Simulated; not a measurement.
**Si$_{16}$S: geometry relaxation (part 2 of 4)**

Continued. System: Si$_{16}$S (slab, 17 atoms in the cell). Method: DFT PBE, scalar-relativistic, plane waves, PAW, PAW set soft_1, spin-polarised; cutoff 420 eV, 4×4×1 k-mesh, Gaussian smearing of 0.05 eV, collinear spins. The structure derives from a Materials Project entry. The input holds or restrains some coordinates.

Geometry of the input (Å; fractional positions):
```
7.7022  0.0000  0.0000
0.0000  6.3647  0.0000
0.0000  0.0000  19.7525
Si 0.0000  0.9371  0.2025
Si 0.5000  0.9371  0.2025
Si 0.0000  0.5629  0.2025
Si 0.5000  0.5629  0.2025
Si 0.2500  0.4371  0.2588
Si 0.7500  0.4371  0.2588
Si 0.2500  0.0629  0.2588
Si 0.7500  0.0629  0.2588
Si 0.2500  0.9333  0.3721
Si 0.7500  0.9333  0.3721
Si 0.2500  0.5667  0.3721
Si 0.7500  0.5667  0.3721
Si 0.0000  0.4260  0.4178
Si 0.5000  0.4260  0.4178
Si 0.0000  0.0740  0.4178
Si 0.5000  0.0740  0.4178
S  0.2500  0.4260  0.4730
```

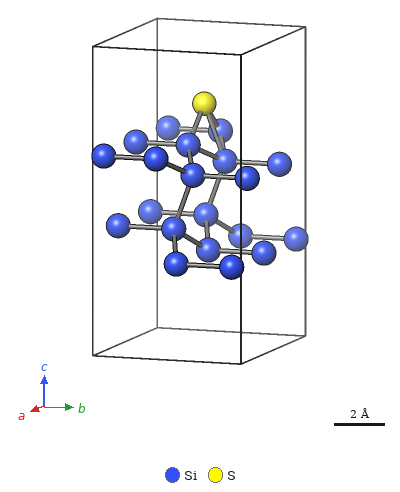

Figure 1. The geometry at step 3 of the log (ball-and-stick view of the cell of the calculation, with the vacuum cut short, seen slightly off an axis).

### What the program printed, continued
```
SCF iter   1: F=—  HF=-11068.086597 eV  |F-HF|=—  |Δ(HF+E_count)|=         —  Δρ=1.53e-2 (↑1.46e-2 ↓1.53e-2)  dr2=9.60e0  dr2_m=5.33e-1  M=0.237 μB ∫|m|=0.567 μB  β_m=0.30  ethr=3.10e-3  p=0.000 e·Å  D=1.09e-9 V/Å  ΔV_dip=-0.00 eV  dr2_dipole=4.91e-3  V_vac-E_F(+/−)=6.15/6.15 eV  ⟨swp⟩=10.4  Hψ=6264  notcnv=0  defer=39
efield: sawtooth ramp at fractional position 0.8178 (placed from the atoms, in the widest stretch of the axis that holds none; the zero of the levels goes with the place), width 0.0400; the density the first Hamiltonian is built on has a dipole p = 0.000 e·Å; the dipole correction subtracts the counter field D = 1.09e-9 V/Å, which shifts the + side's vacuum level by -0.00 eV against the − side's; the planar-averaged density in the ramp window peaks in size at 5.4e-8 e/Å³
preconditioner: auto → Resta (q_TF=auto, 1.761 Å⁻¹)  ε∞=2.7  [insulator: Δε(μ)=0.054 eV  Ē_g=7.504 eV  σ=0.050 eV  W_gap=0.53  n_scr=84 (ndim 8)  ℏωp=9.8 eV  f_vac=0.540  D(μ)=4.58/eV (n_scr^D=10)  ε∞_Penn≈2.7  vacuum switching on, ρ_ref=4.1e-3 e/Å³]
spin=Collinear: Resta preconditioning applied to the charge; magnetization (m = ρ↑ − ρ↓) channel mixes plain (no charge-response kernel on spin).
SCF iter   2: F=—  HF=-11066.870159 eV  |F-HF|=—  |Δ(HF+E_count)|=    1.22e0  Δρ=1.10e-2 (↑1.01e-2 ↓1.10e-2)  dr2=3.37e0  dr2_m=3.12e-1  M=0.150 μB ∫|m|=0.444 μB  β_m=0.30  ethr=3.10e-3  p=0.029 e·Å  D=5.51e-3 V/Å  ΔV_dip=-0.11 eV  dr2_dipole=6.16e-3  V_vac-E_F(+/−)=5.51/5.62 eV  ⟨swp⟩=3.7  Hψ=1706  notcnv=0  defer=203  κ⁻¹=1.0e0(r=1)
preconditioner: auto → LDOS  [metal: Δε(μ)=0.006 eV  Ē_g=7.433 eV  σ=0.050 eV  W_gap=0.07  n_scr=84 (ndim 8)  ℏωp=9.8 eV  f_vac=0.541  D(μ)=4.98/eV (n_scr^D=12)]
spin=Collinear: LDOS preconditioning applied to the charge; magnetization (m = ρ↑ − ρ↓) channel mixes plain (no charge-response kernel on spin).
SCF iter   3: F=—  HF=-11066.302765 eV  |F-HF|=—  |Δ(HF+E_count)|=   5.67e-1  Δρ=6.23e-3 (↑5.36e-3 ↓6.23e-3)  dr2=6.13e-1  dr2_m=1.80e-1  M=0.084 μB ∫|m|=0.349 μB  β_m=0.30  ethr=3.10e-3  p=0.061 e·Å  D=1.13e-2 V/Å  ΔV_dip=-0.22 eV  dr2_dipole=2.53e-3  V_vac-E_F(+/−)=4.84/5.06 eV  ⟨swp⟩=3.6  Hψ=1479  notcnv=0  defer=203  κ⁻¹=3.7e-2(r=2)
SCF iter   4: F=—  HF=-11066.293694 eV  |F-HF|=—  |Δ(HF+E_count)|=   9.07e-3  Δρ=3.60e-3 (↑3.41e-3 ↓3.60e-3)  dr2=4.30e-2  dr2_m=1.01e-1  M=0.063 μB ∫|m|=0.283 μB  β_m=0.30  ethr=8.75e-4  p=0.069 e·Å  D=1.28e-2 V/Å  ΔV_dip=-0.25 eV  dr2_dipole=7.90e-4  V_vac-E_F(+/−)=4.61/4.87 eV  ⟨swp⟩=3.5  Hψ=1786  notcnv=0  defer=206  κ⁻¹=1.3e-3(r=3)
SCF iter   5: F=—  HF=-11066.345933 eV  |F-HF|=—  |Δ(HF+E_count)|=   5.22e-2  Δρ=2.60e-3 (↑2.57e-3 ↓2.60e-3)  dr2=1.33e-2  dr2_m=5.75e-2  M=0.045 μB ∫|m|=0.230 μB  β_m=0.30  ethr=6.14e-5  p=0.073 e·Å  D=1.36e-2 V/Å  ΔV_dip=-0.27 eV  dr2_dipole=3.66e-4  V_vac-E_F(+/−)=4.52/4.79 eV  ⟨swp⟩=2.0  Hψ=1308  notcnv=0  defer=206  κ⁻¹=5.3e-4(r=4)
SCF iter   6: F=—  HF=-11066.375529 eV  |F-HF|=—  |Δ(HF+E_count)|=   2.96e-2  Δρ=1.94e-3 (↑1.94e-3 ↓1.92e-3)  dr2=2.49e-3  dr2_m=3.28e-2  M=0.036 μB ∫|m|=0.190 μB  β_m=0.30  ethr=1.90e-5  p=0.072 e·Å  D=1.35e-2 V/Å  ΔV_dip=-0.27 eV  dr2_dipole=1.22e-4  V_vac-E_F(+/−)=4.53/4.79 eV  ⟨swp⟩=2.1  Hψ=1379  notcnv=0  defer=206  κ⁻¹=1.9e-4(r=5)
SCF iter   7: F=—  HF=-11066.392589 eV  |F-HF|=—  |Δ(HF+E_count)|=   1.71e-2  Δρ=1.46e-3 (↑1.46e-3 ↓1.46e-3)  dr2=2.67e-4  dr2_m=1.88e-2  M=0.029 μB ∫|m|=0.158 μB  β_m=0.33  ethr=3.56e-6  p=0.072 e·Å  D=1.34e-2 V/Å  ΔV_dip=-0.26 eV  dr2_dipole=5.19e-6  V_vac-E_F(+/−)=4.50/4.77 eV  ⟨swp⟩=2.0  Hψ=1434  notcnv=0  defer=206
Mixer restart at iter 7: flushing history
spin-set hold released at iteration 7 (site moments contracting): the magnetisation degrees of freedom join the quasi-Newton model from the next iteration; the mixer history was flushed
SCF iter   8: F=—  HF=-11066.402980 eV  |F-HF|=—  |Δ(HF+E_count)|=   1.04e-2  Δρ=1.07e-3 (↑1.07e-3 ↓1.07e-3)  dr2=1.55e-4  dr2_m=1.01e-2  M=0.023 μB ∫|m|=0.130 μB  β_m=0.65  ethr=3.81e-7  p=0.071 e·Å  D=1.33e-2 V/Å  ΔV_dip=-0.26 eV  dr2_dipole=2.09e-6  V_vac-E_F(+/−)=4.50/4.76 eV  ⟨swp⟩=3.1  Hψ=1855  notcnv=0  defer=206
density mixer auto → msr1: a metal under ldos (density of states about μ 0.74 of a free-electron gas's, 84 screened modes)
SCF iter   9: F=—  HF=-11066.415134 eV  |F-HF|=—  |Δ(HF+E_count)|=   1.22e-2  Δρ=6.15e-5 (↑6.15e-5 ↓5.56e-5)  dr2=2.77e-5  dr2_m=2.81e-5  M=0.010 μB ∫|m|=0.048 μB  β_m=0.79  ethr=2.21e-7  p=0.069 e·Å  D=1.30e-2 V/Å  ΔV_dip=-0.26 eV  dr2_dipole=3.64e-6  V_vac-E_F(+/−)=4.49/4.75 eV  ⟨swp⟩=4.1  Hψ=2423  notcnv=0  defer=206
SCF iter  10: F=—  HF=-11066.415209 eV  |F-HF|=—  |Δ(HF+E_count)|=   7.50e-5  Δρ=2.76e-5 (↑2.63e-5 ↓2.76e-5)  dr2=1.08e-5  dr2_m=5.53e-6  M=0.013 μB ∫|m|=0.042 μB  β_m=0.85  ethr=2.23e-8  p=0.070 e·Å  D=1.30e-2 V/Å  ΔV_dip=-0.26 eV  dr2_dipole=2.94e-7  V_vac-E_F(+/−)=4.49/4.75 eV  ⟨swp⟩=32.5  Hψ=14254  notcnv=0
SCF iter  11: F=—  HF=-11066.415227 eV  |F-HF|=—  |Δ(HF+E_count)|=   1.76e-5  Δρ=1.20e-5 (↑1.20e-5 ↓1.08e-5)  dr2=3.13e-6  dr2_m=9.18e-7  M=0.014 μB ∫|m|=0.038 μB  β_m=0.83  ethr=1.54e-8  p=0.069 e·Å  D=1.29e-2 V/Å  ΔV_dip=-0.26 eV  dr2_dipole=3.31e-7  V_vac-E_F(+/−)=4.49/4.75 eV  ⟨swp⟩=17.1  Hψ=9641  notcnv=0
SCF iter  12: F=—  HF=-11066.415230 eV  |F-HF|=—  |Δ(HF+E_count)|=   3.23e-6  Δρ=5.79e-6 (↑5.79e-6 ↓5.46e-6)  dr2=3.31e-7  dr2_m=2.59e-7  M=0.015 μB ∫|m|=0.036 μB  β_m=0.92  ethr=4.48e-9  p=0.069 e·Å  D=1.30e-2 V/Å  ΔV_dip=-0.26 eV  dr2_dipole=5.67e-9  V_vac-E_F(+/−)=4.49/4.75 eV  ⟨swp⟩=15.9  Hψ=8788  notcnv=0
SCF iter  13: F=—  HF=-11066.415231 eV  |F-HF|=—  |Δ(HF+E_count)|=   1.24e-6  Δρ=3.58e-6 (↑3.58e-6 ↓3.48e-6)  dr2=1.32e-7  dr2_m=1.04e-7  M=0.016 μB ∫|m|=0.034 μB  β_m=0.96  ethr=4.73e-10  p=0.069 e·Å  D=1.30e-2 V/Å  ΔV_dip=-0.26 eV  dr2_dipole=2.73e-9  V_vac-E_F(+/−)=4.49/4.75 eV  ⟨swp⟩=14.7  Hψ=7565  notcnv=0
SCF iter  14: F=—  HF=-11066.415232 eV  |F-HF|=—  |Δ(HF+E_count)|=   6.90e-7  Δρ=2.20e-6 (↑2.19e-6 ↓2.20e-6)  dr2=1.03e-7  dr2_m=3.61e-8  M=0.017 μB ∫|m|=0.033 μB  β_m=0.92  ethr=1.88e-10  p=0.069 e·Å  D=1.30e-2 V/Å  ΔV_dip=-0.26 eV  dr2_dipole=1.25e-9  V_vac-E_F(+/−)=4.49/4.75 eV  ⟨swp⟩=14.0  Hψ=8087  notcnv=0
SCF iter  15: F=-11066.415232 eV  HF=-11066.415232 eV  |F-HF|=1.85e-8  |Δ(HF+E_count)|=   2.68e-7  Δρ=1.17e-6 (↑1.17e-6 ↓1.15e-6)  dr2=1.69e-8  dr2_m=1.09e-8  M=0.017 μB ∫|m|=0.033 μB  ethr=1.47e-10  p=0.069 e·Å  D=1.30e-2 V/Å  ΔV_dip=-0.26 eV  dr2_dipole=2.39e-10  V_vac-E_F(+/−)=4.49/4.75 eV  ⟨swp⟩=13.1  Hψ=7152  notcnv=0
SCF 1 converged in 15 iterations: F = -11066.415232 eV  dr2 = 1.69e-8
  greatest PAW one-centre occupation: 0.871 electrons in one spin orbital (limit 2), on the S atom at site 16 (counted from 0), in its partial waves of l = 0
relax step   1: F+E_penalty+E_count = -11066.41523211 eV  Δ(F+E_penalty+E_count) = +0.000e0 eV  max|allowed force component| = 3.139e0 eV/Å  Δτ_max = 0.0000 Å  (15 SCF iters, dr2 threshold 1.56e-5 eV, accepted)
Initial density: handed on by an earlier stage of this run
Starting moments: Σ|m| = 2 μB on 1 of 17 sites; this step starts from the density that it was given
Initial wavefunctions: those handed on with the density
iter 1 solved again at ethr=7.08e-5 eV; its pass at ethr=3.10e-3 eV (dr2=4.96e-2 eV) is discarded
SCF iter   1: F=—  HF=-11066.703688 eV  |F-HF|=—  |Δ(HF+E_count)|=         —  Δρ=1.83e-3 (↑1.26e-3 ↓1.83e-3)  dr2=5.46e-2  dr2_m=1.44e-2  M=0.038 μB ∫|m|=0.119 μB  β_m=0.30  ethr=7.08e-5  p=0.069 e·Å  D=1.30e-2 V/Å  ΔV_dip=-0.26 eV  dr2_dipole=6.14e-3  V_vac-E_F(+/−)=4.50/4.76 eV  ⟨swp⟩=2.0  Hψ=3636  notcnv=0  defer=199
efield: sawtooth ramp at fractional position 0.8178 (handed on by an earlier solve), width 0.0400; the density the first Hamiltonian is built on has a dipole p = 0.069 e·Å; the dipole correction subtracts the counter field D = 1.30e-2 V/Å, which shifts the + side's vacuum level by -0.26 eV against the − side's; the planar-averaged density in the ramp window peaks in size at 2.9e-7 e/Å³
preconditioner: auto → LDOS  [metal: Δε(μ)=0.003 eV  Ē_g=7.568 eV  σ=0.050 eV  W_gap=0.04  n_scr=84 (ndim 8)  ℏωp=10.0 eV  f_vac=0.554  D(μ)=8.02/eV (n_scr^D=26)]
spin=Collinear: LDOS preconditioning applied to the charge; magnetization (m = ρ↑ − ρ↓) channel mixes plain (no charge-response kernel on spin).
SCF iter   2: F=—  HF=-11066.706121 eV  |F-HF|=—  |Δ(HF+E_count)|=   2.43e-3  Δρ=1.25e-3 (↑9.61e-4 ↓1.25e-3)  dr2=2.21e-2  dr2_m=8.13e-3  M=0.036 μB ∫|m|=0.102 μB  β_m=0.54  ethr=7.08e-5  p=0.061 e·Å  D=1.14e-2 V/Å  ΔV_dip=-0.22 eV  dr2_dipole=3.20e-3  V_vac-E_F(+/−)=4.53/4.75 eV  ⟨swp⟩=1.7  Hψ=930  notcnv=0  defer=199
density mixer auto → msr1: a metal under ldos (density of states about μ 0.73 of a free-electron gas's, 84 screened modes)
SCF iter   3: F=—  HF=-11066.716644 eV  |F-HF|=—  |Δ(HF+E_count)|=   1.05e-2  Δρ=3.37e-4 (↑3.37e-4 ↓2.99e-4)  dr2=2.17e-3  dr2_m=6.84e-4  M=0.033 μB ∫|m|=0.064 μB  β_m=0.71  ethr=3.16e-5  p=0.045 e·Å  D=8.40e-3 V/Å  ΔV_dip=-0.17 eV  dr2_dipole=2.28e-4  V_vac-E_F(+/−)=4.58/4.74 eV  ⟨swp⟩=2.2  Hψ=1405  notcnv=0  defer=199
SCF iter   4: F=—  HF=-11066.717773 eV  |F-HF|=—  |Δ(HF+E_count)|=   1.13e-3  Δρ=7.56e-5 (↑4.07e-5 ↓7.56e-5)  dr2=2.76e-4  dr2_m=1.03e-5  M=0.032 μB ∫|m|=0.049 μB  β_m=0.79  ethr=3.10e-6  p=0.040 e·Å  D=7.41e-3 V/Å  ΔV_dip=-0.15 eV  dr2_dipole=1.69e-5  V_vac-E_F(+/−)=4.59/4.74 eV  ⟨swp⟩=2.2  Hψ=1414  notcnv=0  defer=199
iter 5 did not close the SCF: its close was put off for a magnetic moment that had not settled (scf_convergence_deferred on its scf_iter line)
SCF iter   5: F=-11066.717729 eV  HF=-11066.717752 eV  |F-HF|=2.32e-5  |Δ(HF+E_count)|=   2.09e-5  Δρ=2.78e-5 (↑2.75e-5 ↓2.78e-5)  dr2=3.99e-5  dr2_m=1.51e-6  M=0.033 μB ∫|m|=0.049 μB  β_m=0.77  ethr=1.43e-7  p=0.038 e·Å  D=7.08e-3 V/Å  ΔV_dip=-0.14 eV  dr2_dipole=3.44e-7  V_vac-E_F(+/−)=4.60/4.74 eV  ⟨swp⟩=27.4  Hψ=12487  notcnv=0
iter 6 did not close the SCF: its close was put off for a magnetic moment that had not settled (scf_convergence_deferred on its scf_iter line)
SCF iter   6: F=-11066.717746 eV  HF=-11066.717747 eV  |F-HF|=1.59e-6  |Δ(HF+E_count)|=   4.21e-6  Δρ=1.05e-5 (↑6.52e-6 ↓1.05e-5)  dr2=3.85e-6  dr2_m=2.42e-7  M=0.034 μB ∫|m|=0.050 μB  β_m=0.74  ethr=5.71e-8  p=0.037 e·Å  D=7.01e-3 V/Å  ΔV_dip=-0.14 eV  dr2_dipole=5.53e-10  V_vac-E_F(+/−)=4.60/4.74 eV  ⟨swp⟩=15.3  Hψ=9084  notcnv=0
iter 7 did not close the SCF: its close was put off for a magnetic moment that had not settled (scf_convergence_deferred on its scf_iter line)
SCF iter   7: F=-11066.717748 eV  HF=-11066.717748 eV  |F-HF|=2.46e-7  |Δ(HF+E_count)|=   3.20e-7  Δρ=4.18e-6 (↑3.87e-6 ↓4.18e-6)  dr2=2.93e-7  dr2_m=1.12e-7  M=0.035 μB ∫|m|=0.051 μB  β_m=0.78  ethr=5.49e-9  p=0.037 e·Å  D=7.00e-3 V/Å  ΔV_dip=-0.14 eV  dr2_dipole=9.40e-9  V_vac-E_F(+/−)=4.60/4.74 eV  ⟨swp⟩=12.6  Hψ=8134  notcnv=0
iter 8 did not close the SCF: its close was put off for a magnetic moment that had not settled (scf_convergence_deferred on its scf_iter line)
SCF iter   8: F=-11066.717749 eV  HF=-11066.717748 eV  |F-HF|=2.05e-7  |Δ(HF+E_count)|=   5.90e-7  Δρ=3.20e-6 (↑2.85e-6 ↓3.20e-6)  dr2=4.12e-8  dr2_m=7.79e-8  M=0.036 μB ∫|m|=0.052 μB  β_m=0.89  ethr=4.18e-10  p=0.037 e·Å  D=6.99e-3 V/Å  ΔV_dip=-0.14 eV  dr2_dipole=6.66e-11  V_vac-E_F(+/−)=4.60/4.74 eV  ⟨swp⟩=10.7  Hψ=7216  notcnv=0
iter 9 did not close the SCF: its close was put off for a magnetic moment that had not settled (scf_convergence_deferred on its scf_iter line)
SCF iter   9: F=-11066.717749 eV  HF=-11066.717749 eV  |F-HF|=1.90e-7  |Δ(HF+E_count)|=   5.46e-7  Δρ=2.92e-6 (↑2.92e-6 ↓2.89e-6)  dr2=2.22e-8  dr2_m=7.31e-8  M=0.037 μB ∫|m|=0.054 μB  β_m=0.95  ethr=5.88e-11  p=0.037 e·Å  D=6.98e-3 V/Å  ΔV_dip=-0.14 eV  dr2_dipole=1.28e-10  V_vac-E_F(+/−)=4.60/4.74 eV  ⟨swp⟩=9.2  Hψ=7186  notcnv=0
iter 10 did not close the SCF: its close was put off for a magnetic moment that had not settled (scf_convergence_deferred on its scf_iter line)
SCF iter  10: F=-11066.717750 eV  HF=-11066.717750 eV  |F-HF|=1.96e-7  |Δ(HF+E_count)|=   5.76e-7  Δρ=2.97e-6 (↑2.97e-6 ↓2.81e-6)  dr2=1.30e-8  dr2_m=7.34e-8  M=0.039 μB ∫|m|=0.056 μB  β_m=0.97  ethr=3.16e-11  p=0.037 e·Å  D=6.98e-3 V/Å  ΔV_dip=-0.14 eV  dr2_dipole=9.01e-11  V_vac-E_F(+/−)=4.60/4.74 eV  ⟨swp⟩=9.5  Hψ=7291  notcnv=0
iter 11 did not close the SCF: its close was put off for a magnetic moment that had not settled (scf_convergence_deferred on its scf_iter line)
SCF iter  11: F=-11066.717750 eV  HF=-11066.717750 eV  |F-HF|=2.04e-7  |Δ(HF+E_count)|=   3.52e-7  Δρ=2.97e-6 (↑2.97e-6 ↓2.82e-6)  dr2=4.88e-9  dr2_m=7.41e-8  M=0.040 μB ∫|m|=0.057 μB  β_m=0.99  ethr=1.86e-11  p=0.037 e·Å  D=6.98e-3 V/Å  ΔV_dip=-0.14 eV  dr2_dipole=3.18e-10  V_vac-E_F(+/−)=4.60/4.74 eV  ⟨swp⟩=8.6  Hψ=6756  notcnv=0
iter 12 did not close the SCF: its close was put off for a magnetic moment that had not settled (scf_convergence_deferred on its scf_iter line)
SCF iter  12: F=-11066.717751 eV  HF=-11066.717750 eV  |F-HF|=2.12e-7  |Δ(HF+E_count)|=   5.36e-7  Δρ=2.99e-6 (↑2.99e-6 ↓2.86e-6)  dr2=1.83e-9  dr2_m=7.59e-8  M=0.041 μB ∫|m|=0.059 μB  β_m=0.99  ethr=6.97e-12  p=0.037 e·Å  D=6.98e-3 V/Å  ΔV_dip=-0.14 eV  dr2_dipole=2.52e-10  V_vac-E_F(+/−)=4.60/4.74 eV  ⟨swp⟩=7.3  Hψ=6859  notcnv=0
iter 13 did not close the SCF: its close was put off for a magnetic moment that had not settled (scf_convergence_deferred on its scf_iter line)
SCF iter  13: F=-11066.717750 eV  HF=-11066.717750 eV  |F-HF|=2.11e-7  |Δ(HF+E_count)|=   1.71e-7  Δρ=2.97e-6 (↑2.97e-6 ↓2.86e-6)  dr2=1.11e-9  dr2_m=7.55e-8  M=0.041 μB ∫|m|=0.059 μB  β_m=1.00  ethr=2.62e-12  p=0.037 e·Å  D=6.98e-3 V/Å  ΔV_dip=-0.14 eV  dr2_dipole=1.67e-10  V_vac-E_F(+/−)=4.60/4.74 eV  ⟨swp⟩=7.0  Hψ=6183  notcnv=0
iter 14 did not close the SCF: its close was put off for a magnetic moment that had not settled (scf_convergence_deferred on its scf_iter line)
SCF iter  14: F=-11066.717750 eV  HF=-11066.717750 eV  |F-HF|=2.09e-7  |Δ(HF+E_count)|=   1.47e-7  Δρ=2.96e-6 (↑2.96e-6 ↓2.85e-6)  dr2=1.05e-9  dr2_m=7.48e-8  M=0.041 μB ∫|m|=0.058 μB  β_m=1.00  ethr=1.58e-12  p=0.037 e·Å  D=6.98e-3 V/Å  ΔV_dip=-0.14 eV  dr2_dipole=1.54e-10  V_vac-E_F(+/−)=4.60/4.74 eV  ⟨swp⟩=6.8  Hψ=6049  notcnv=0
SCF iter  15: F=-11066.717749 eV  HF=-11066.717748 eV  |F-HF|=1.82e-7  |Δ(HF+E_count)|=   1.75e-6  Δρ=2.78e-6 (↑2.78e-6 ↓2.65e-6)  dr2=1.79e-9  dr2_m=6.54e-8  M=0.036 μB ∫|m|=0.052 μB  ethr=1.50e-12  p=0.037 e·Å  D=6.98e-3 V/Å  ΔV_dip=-0.14 eV  dr2_dipole=2.22e-10  V_vac-E_F(+/−)=4.60/4.74 eV  ⟨swp⟩=8.3  Hψ=8031  notcnv=0
the starting moments were not kept: the SCF closed with an absolute magnetisation of 5.1e-2 μB, where they sum to 2 μB in size (1 site). That is at most 0.1 of that sum. Measured as dr2_m measures the in/out step, that magnetisation stands 9.6e-5 eV from none, at or under the dr2_threshold of 1.0e-4 eV: it is no larger than a step whose dr2_m would equal this threshold.
SCF 2 converged in 15 iterations: F = -11066.717749 eV  dr2 = 1.79e-9
  greatest PAW one-centre occupation: 0.870 electrons in one spin orbital (limit 2), on the S atom at site 16 (counted from 0), in its partial waves of l = 0
relax step   2: F+E_penalty+E_count = -11066.71774851 eV  Δ(F+E_penalty+E_count) = -3.025e-1 eV  max|allowed force component| = 1.939e0 eV/Å  Δτ_max = 0.1209 Å  (15 SCF iters, dr2 threshold 1.00e-4 eV, accepted)
[... from here on the SCF iterations and repeated set-up lines of each step are left out, up to the last step ...]
SCF 3 converged in 20 iterations: F = -11066.958434 eV  dr2 = 2.26e-6
relax step   3: F+E_penalty+E_count = -11066.95843388 eV  Δ(F+E_penalty+E_count) = -2.407e-1 eV  max|allowed force component| = 6.010e-1 eV/Å  Δτ_max = 0.1950 Å  (20 SCF iters, dr2 threshold 1.00e-4 eV, accepted)
SCF 4 converged in 18 iterations: F = -11066.986405 eV  dr2 = 3.79e-10
relax step   4: F+E_penalty+E_count = -11066.98640466 eV  Δ(F+E_penalty+E_count) = -2.797e-2 eV  max|allowed force component| = 2.175e-1 eV/Å  Δτ_max = 0.1550 Å  (18 SCF iters, accepted)
SCF 5 converged in 18 iterations: F = -11066.991039 eV  dr2 = 7.92e-11
relax step   5: F+E_penalty+E_count = -11066.99103887 eV  Δ(F+E_penalty+E_count) = -4.634e-3 eV  max|allowed force component| = 3.833e-2 eV/Å  Δτ_max = 0.0511 Å  (18 SCF iters, accepted)
```

A run of the PBE relaxation behind this (17 atoms in its input) needed 2 min on 4 threads of AMD EPYC 9R45 (Zen 5), with a peak memory of 1.9 GiB. Launch command: `dft run input.yaml --threads 4 --pin off --max-ram 12288MiB --backend cpu --events-out ev --progress --plain --runs-dir out`. The host was shared, and the program was a development build.
